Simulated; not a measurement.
# Geometry relaxation, with input and output: WSi6 (part 3 of 3)

WSi6 (slab, 7 atoms in the cell); DFT PBEsol, scalar-relativistic, plane waves, PAW, spin-polarised; cutoff 420 eV, 9×9×1 k-mesh, Gaussian smearing of 0.05 eV, collinear spins. The structure derives from a Materials Project entry. The input holds or restrains some coordinates. It belongs to a series of runs on one base structure; here: W over the place (0/6, 0/6) of the surface cell, its height relaxed.

Geometry of the input (Å; fractional positions):
```
3.8249  0.0000  0.0000
-1.9124  3.3125  0.0000
0.0000  0.0000  26.1211
Si 0.6667  0.3333  0.3254
Si 0.3333  0.6667  0.3559
Si 0.3333  0.6667  0.4465
Si 0.6667  0.3333  0.4756
Si 0.6667  0.3333  0.5673
Si 0.3333  0.6667  0.5929
W  0.3333  0.6667  0.6978
```

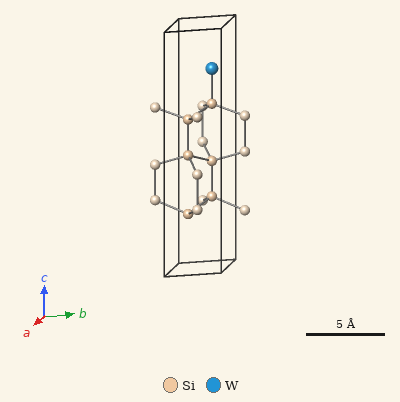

Figure 1. The geometry at step 3 of the log (ball-and-stick view of the cell of the calculation, with the vacuum cut short, seen slightly off an axis; neighbours outside the cell are drawn fainter).

```
WARN: The output density's exchange-correlation potential varies sharply where the density is thin. Do not read a vacuum level from v_tot or v_xc, or from such a field of the output density. On a cell that repeats whose density bears no net charge and no dipole along the vacuum's axis use v_es (v_loc + v_h of the components); under efield.dipole_correction with no amplitude use v_es + v_field, which holds any external_charges[].barrier, or the levels of the report's work_function block, which leave it out; under a non-zero efield.amplitude the vacuum is tilted and has no level; on a cell that repeats and bears such a dipole with no correction it is tilted too, and efield.dipole_correction with no amplitude gives each side of its ramp a level where efield: is served; in a cell that repeats whose density bears a net charge (total_charge, or a fill off its count) it is curved and has none; of a slab under crystal.periodic whose density bears no net charge use v_es, which has a level on each side, short of where the two are joined; of another it falls or rises all the way out and has none; of a slab beside external_charges read slab_vacuum_level instead, which it has where they leave it neutral. The grid or the basis barely resolves most such structure, and the values can differ between equally converged runs; as a rule a tighter scf.convergence.dr2_threshold does not remove it. Where the density itself ripples (under the LDA too) a higher basis.ecutwfc lessens it. The files hold the spikes' plane waves up to the density's cutoff. Files: v_tot_of_output_density and the like, and their columns of v_z.tsv (output.write_potential); v_xc_of_output_density and the like, and their columns of v_comp_z.tsv (output.write_potential_components). Measured: with its Gaussian average of σ = 0.25 Å subtracted twice, the exchange-correlation potential is over 0.1 eV at 111 of the grid points where the equally averaged density (valence and model cores) is under 1e-3 e/Å³, and 0.420 eV at the most among them, at an averaged density of 6.5e-9 e/Å³. The input density's (outcome.potential() and, of a run that writes arrays, v_tot and v_xc) is over 0.1 eV, so measured, at 268 points of its own thin density, 1.21 eV at the most. See output.write_potential in the manual, Limitations
SCF converged after 6 iterations
Magnetization: 4.0235 μB (21.0118 up, 16.9882 down)
Absolute magnetization: 4.1202 μB (∫|ρ↑−ρ↓|, with the PAW one-centre terms)
Spin contamination: 0.0506 ħ² per cell (⟨S²⟩ above its minimum at these occupations)
Per-site moments (μB) at R_I (Å): [(0.21780472370876125, 0.9684117030006761), (0.034610030855058135, 0.9684117030006761), (0.05044730254484833, 0.9636467156920722), (0.02874194143747468, 0.9636467156920722), (0.05112676227760288, 0.9519986776602718), (-0.02148315246283105, 0.9519986776602718), (1.6881443322380814, 1.0014668184731164)]
Free energy (F): -13977.430507 eV
Harris-Foulkes:  -13977.430507 eV  (|F-HF|=7.13e-10)
Internal energy: -13977.426985 eV  (E = F + TS)
E sigma→0 (E₀):  -13977.428746 eV
Entropy (-TS):   -0.003522 eV (-0.503 meV/atom)
Fermi energy:    0.905616 eV
Dipole field:    D = 0.032418 V/Å  (p = 0.059290 e·Å, saw-weighted, corrected)
Work function:   Φ+ = 3.7920 eV   Φ− = 4.6388 eV
Levels:          The Fermi level and band energies are counted from a zero that moves with the ramp; work functions are not
--- Per-component energies (eV) ---
  E_band       = -473.269690
  E_kinetic    = 682.188669
  E_local      = -14549.856110  (includes V_loc(G=0)·N_el)
  E_nonlocal   = 165.253341
  E_hartree    = 6941.042183
  E_xc         = -585.341467
  E_vxc        = -509.161839  (∫ρ·V_xc dr)
  E_paw        = -11430.426685  (= ΣΔE_a)
  E_vpaw       = -142.745389  (= ΣTr[D̂ρ^β])
  E_aug_tail   = -0.000025  (compensation charges beyond the density's cutoff)
  E_efield     = 0.000961  (sawtooth field / dipole correction)
  E_vefield    = -1.027157  (∫n·V_field dr)
  E_ewald      = 4799.300990
  E_core_change = 0.411156  (= ΣΔE_core)
  E_smearing   = -0.003522  (= −TS)
  E_closure    = 0.000000  (closes the sum)
  Σ components = -13977.430507   (vs F -13977.430507, Δ=0.00e0)
--- Forces (eV/Å), atoms counted from 1 ---
  atom   1  Si    -0.00000000    -0.00000000     0.44203299
  atom   2  Si    -0.00000000     0.00000000    -0.64635318
  atom   3  Si     0.00000000     0.00000000    -0.02416209
  atom   4  Si     0.00000000    -0.00000000     0.18681015
  atom   5  Si    -0.00000000    -0.00000000    -0.64844974
  atom   6  Si     0.00000000     0.00000000     0.69154569
  atom   7  W      0.00000000     0.00000000    -0.00142232
  max |Σ_I F_I| component: 1.50e-6 eV/Å
--- Band table (eV; the first three rows and the last of 24) ---
  k-point 0 ↑: bands = ["-73.6567", "-38.0444", "-38.0444", "-37.9160", "-11.0421", "-10.2987", "-9.3496", "-5.4950", "-3.9295", "-2.5228", "-0.9392", "-0.5910", "-0.5910", "-0.1071", "-0.1071", "0.1016", "0.1016", "0.4757", "0.5766", "0.5766", "1.0786", "1.0786", "1.4874", "2.1918", "3.1979", "3.3558", "3.3558", "3.9519"]
  k-point 1 ↑: bands = ["-73.6566", "-38.0480", "-38.0454", "-37.9156", "-10.8973", "-10.1542", "-9.2032", "-5.4091", "-3.8163", "-2.4536", "-1.5406", "-1.1474", "-0.8744", "-0.8351", "-0.3447", "-0.1851", "0.0073", "0.2297", "0.3208", "0.3555", "0.9005", "0.9578", "1.6152", "2.6810", "3.4737", "3.6946", "3.8282", "4.2333"]
  k-point 2 ↑: bands = ["-73.6563", "-38.0572", "-38.0478", "-37.9146", "-10.4702", "-9.7281", "-8.7704", "-5.2933", "-3.7734", "-3.1494", "-2.4801", "-2.2703", "-1.6468", "-1.3243", "-0.8153", "-0.6274", "-0.1737", "-0.1056", "-0.0271", "0.5651", "0.7730", "0.7909", "1.7565", "2.3974", "2.9384", "3.7762", "4.6302", "4.7177"]
  k-point 11 ↓: bands = ["-72.6622", "-36.7171", "-36.7171", "-36.5756", "-7.8644", "-7.7918", "-6.9710", "-6.4084", "-5.8418", "-5.7859", "-4.0256", "-3.3749", "-2.6049", "-1.9039", "-1.8474", "-0.8309", "1.0084", "1.1277", "1.3605", "1.4943", "1.8880", "2.9412", "3.0951", "3.6846", "4.6119", "4.8278", "4.8676", "6.0497"]
--- Relaxed structure (5 steps of the walk, 5 accepted, 0 SCFs on fresh bases) ---
  F+E_penalty+E_count = -13977.43050669 eV   max|allowed force component| = 1.422e-3 eV/Å
  atoms:
    - { symbol: Si, position: [0.6666666666666669, 0.33333333333333326, 0.325407034] }
    - { symbol: Si, position: [0.33333333333333337, 0.6666666666666667, 0.3559122531000001] }
    - { symbol: Si, position: [0.33333333333333337, 0.6666666666666667, 0.44646421] }
    - { symbol: Si, position: [0.6666666666666669, 0.33333333333333326, 0.47564078630000006] }
    - { symbol: Si, position: [0.6666666666666669, 0.33333333333333326, 0.5672640819] }
    - { symbol: Si, position: [0.33333333333333337, 0.6666666666666667, 0.5929366410000001] }
    - { symbol: W, position: [0.33333333333333337, 0.6666666666666667, 0.6858804833157567] }
--- Löwdin populations: 7 sites ---
  site symbol       q [e]    m [muB]
     0     Si      3.9353     0.7054
     1     Si      3.9778     0.0148
     2     Si      3.9490     0.1139
     3     Si      3.9604     0.0608
     4     Si      3.9773     0.1196
     5     Si      3.9933    -0.1040
     6      W     13.8147     3.0160
  spilling = 0.010321 (of n_electrons = 38.000000)
```

File populations.tsv:
```
# site	symbol	l	j	q_up	q_dn
# orbitals = lowdin
# n_electrons = 38.000000
# spilling = 0.010321
0	Si	0_3S	-	0.708656	0.620142
0	Si	1_3P	-	1.611656	0.994805
1	Si	0_3S	-	0.595350	0.595048
1	Si	1_3P	-	1.400952	1.386493
2	Si	0_3S	-	0.609344	0.589112
2	Si	1_3P	-	1.422095	1.328464
3	Si	0_3S	-	0.604647	0.593314
3	Si	1_3P	-	1.405978	1.356483
4	Si	0_3S	-	0.609263	0.578636
4	Si	1_3P	-	1.439155	1.350198
5	Si	0_3S	-	0.594756	0.606902
5	Si	1_3P	-	1.349910	1.441760
6	W	0_5S	-	0.992840	0.993025
6	W	0_6S	-	0.600615	0.512317
6	W	1_5P	-	2.993125	2.993413
6	W	2_5D	-	3.828760	0.900595
```

Trajectory as extended XYZ (Å, eV, eV/Å), 5 frames, from step=1 to step=5:
```
7
Lattice="3.8249 0.0000 0.0000 -1.9124 3.3125 0.0000 0.0000 0.0000 26.1211" Properties=species:S:1:pos:R:3:forces:R:3 step=1 energy=-13977.13525
Si    1.9124    1.1041    8.5000    0.0000   0.0000   0.3938
Si    0.0000    2.2083    9.2968    0.0000   0.0000  -0.6015
Si    0.0000    2.2083   11.6622    0.0000   0.0000  -0.0183
Si    1.9124    1.1041   12.4243    0.0000   0.0000   0.1976
Si    1.9124    1.1041   14.8176    0.0000   0.0000  -0.5046
Si    0.0000    2.2083   15.4882    0.0000   0.0000   2.0250
W     0.0000    2.2083   18.2282    0.0000   0.0000  -1.4917
7
Lattice="3.8249 0.0000 0.0000 -1.9124 3.3125 0.0000 0.0000 0.0000 26.1211" Properties=species:S:1:pos:R:3:forces:R:3 step=2 energy=-13977.37591
Si    1.9124    1.1041    8.5000    0.0000   0.0000   0.4275
Si    0.0000    2.2083    9.2968    0.0000   0.0000  -0.6345
Si    0.0000    2.2083   11.6622    0.0000   0.0000  -0.0217
Si    1.9124    1.1041   12.4243    0.0000   0.0000   0.1964
Si    1.9124    1.1041   14.8176    0.0000   0.0000  -0.6010
Si    0.0000    2.2083   15.4882    0.0000   0.0000   1.4914
W     0.0000    2.2083   18.0332    0.0000   0.0000  -0.8559
7
Lattice="3.8249 0.0000 0.0000 -1.9124 3.3125 0.0000 0.0000 0.0000 26.1211" Properties=species:S:1:pos:R:3:forces:R:3 step=3 energy=-13977.39953
Si    1.9124    1.1041    8.5000    0.0000   0.0000   0.4650
Si    0.0000    2.2083    9.2968    0.0000   0.0000  -0.6600
Si    0.0000    2.2083   11.6622    0.0000   0.0000  -0.0259
Si    1.9124    1.1041   12.4243    0.0000   0.0000   0.1643
Si    1.9124    1.1041   14.8176    0.0000   0.0000  -0.6692
Si    0.0000    2.2083   15.4882    0.0000   0.0000  -0.1121
W     0.0000    2.2083   17.8382    0.0000   0.0000   0.8386
7
Lattice="3.8249 0.0000 0.0000 -1.9124 3.3125 0.0000 0.0000 0.0000 26.1211" Properties=species:S:1:pos:R:3:forces:R:3 step=4 energy=-13977.43016
Si    1.9124    1.1041    8.5000    0.0000   0.0000   0.4415
Si    0.0000    2.2083    9.2968    0.0000   0.0000  -0.6465
Si    0.0000    2.2083   11.6622    0.0000   0.0000  -0.0232
Si    1.9124    1.1041   12.4243    0.0000   0.0000   0.1882
Si    1.9124    1.1041   14.8176    0.0000   0.0000  -0.6457
Si    0.0000    2.2083   15.4882    0.0000   0.0000   0.7601
W     0.0000    2.2083   17.9239    0.0000   0.0000  -0.0737
7
Lattice="3.8249 0.0000 0.0000 -1.9124 3.3125 0.0000 0.0000 0.0000 26.1211" Properties=species:S:1:pos:R:3:forces:R:3 step=5 energy=-13977.43051
Si    1.9124    1.1041    8.5000    0.0000   0.0000   0.4420
Si    0.0000    2.2083    9.2968    0.0000   0.0000  -0.6464
Si    0.0000    2.2083   11.6622    0.0000   0.0000  -0.0242
Si    1.9124    1.1041   12.4243    0.0000   0.0000   0.1868
Si    1.9124    1.1041   14.8176    0.0000   0.0000  -0.6484
Si    0.0000    2.2083   15.4882    0.0000   0.0000   0.6915
W     0.0000    2.2083   17.9160    0.0000   0.0000  -0.0014
```

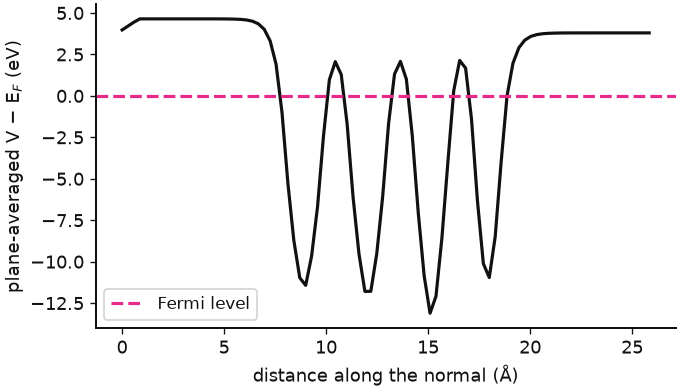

Figure 2. Plane average of the electrostatic potential energy of an electron across the cell, from the Fermi level. The vacuum level lies 3.79 eV above the Fermi level on the upper side and 4.64 eV on the lower.

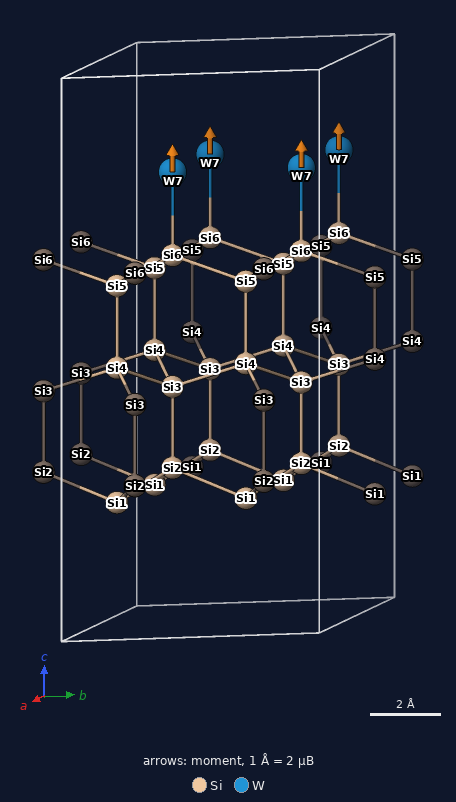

Figure 3. Magnetic moments of the sites as orange arrows (ball-and-stick view of the 2 × 2 repeat of the cell, with the vacuum cut short, seen slightly off an axis; neighbours outside the cell are drawn fainter; atoms are numbered from 1 in the order of the input); small moments hardly show. The run is collinear, so the axis drawn is arbitrary. Site moments: W7 (1.69 μB); Si1 (0.22 μB); Si3, Si5 (0.05 μB). They are counted near the atoms and needn't add up to the moment of the cell.

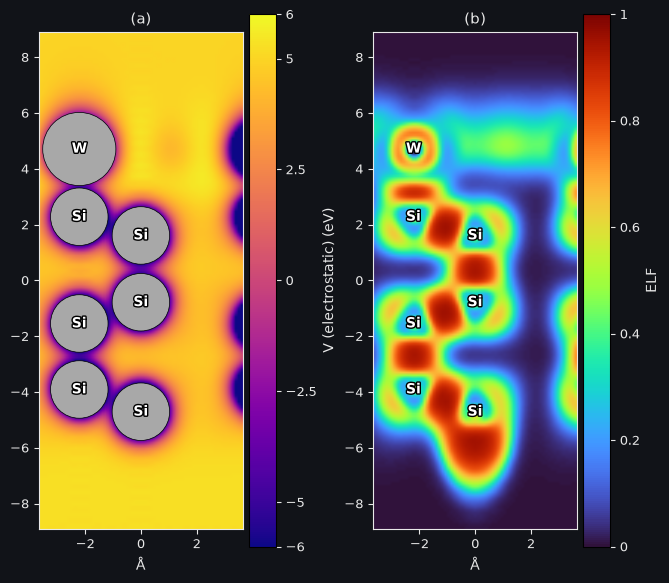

Figure 4. (a) electrostatic potential (local pseudopotential plus Hartree) felt by an electron; (b) electron localisation function on the (110) plane of the calculation cell, a cut from vacuum to vacuum. Grey discs, where drawn, cover atomic cores. Atoms in the plane: Si and W. Si–W (2.43 Å): the ELF is about 0.70 at the midpoint. Si–Si (2.37 Å): the ELF peaks at about 0.95 between the atoms, which marks localised, shared-pair bonding. The strong features right at W lie inside the PAW spheres (semicore, d or f shells) and say nothing about bonding. The plotted fields are those of the smooth pseudo-waves, so they aren't physical inside the PAW spheres.

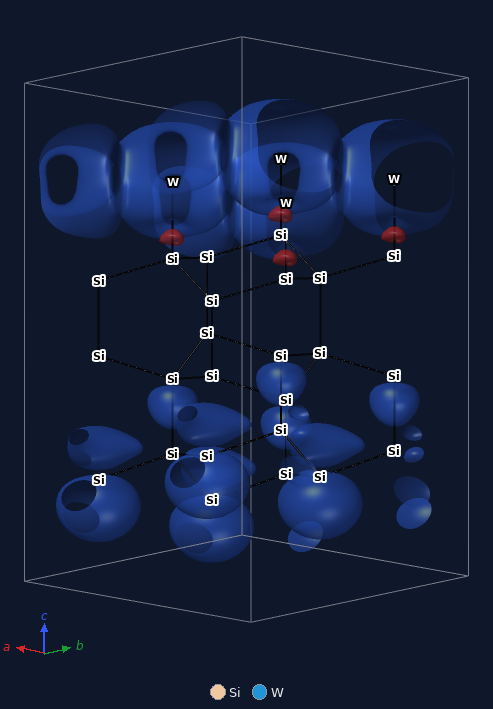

Figure 5. Isosurfaces of the magnetisation density (up minus down) at +0.02 (blue) and −0.02 e/Å³ (red), seen at an oblique angle. Sticks mark near contacts. The largest spin moments sit on W: +1.7 μB in one cell of 7 atoms: a single local moment. The cell of the calculation (7 atoms) carries 4.0 μB net.

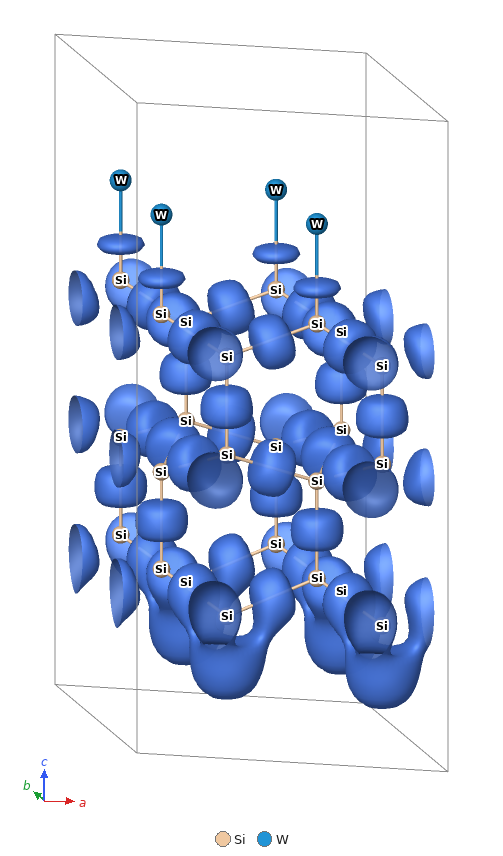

Figure 6. Isosurface of the electron localisation function at 0.8 (blue), seen slightly off an axis. Core shells and regions of very low density are left out. Sticks mark near contacts. Along the contacts the grid gives the following. Si–Si (2.31 Å): the ELF peaks at about 0.95 between the atoms (a shared electron pair). Si–W (2.43 Å): the ELF is about 0.70 at the midpoint.

Results in brief:

```csv
quantity,value
outcome,converged under the restraints of the input
electrons treated,38
free energy,−13977.4305 eV
"work function, top face",3.79 eV
"work function, bottom face",4.64 eV
Fermi energy,0.906 eV
gap on the k-point mesh,none (metallic)
net moment of the cell,4.02 μB
integrated absolute moment,4.12 μB
final volume,330.95 Å³
work function (upper face),3.79 eV
"largest force (length of the vector) at the end, held atoms and coordinates included",0.692 eV/Å
hardware,"1 thread of Arm Neoverse V2, 24 GiB of memory available, shared host"
wall time,2 min
peak memory,0.65 GiB
```

Remarks:

The program warns: the exchange-correlation potential is rough where the density is thin. Spin–orbit coupling is left out, which matters for W.
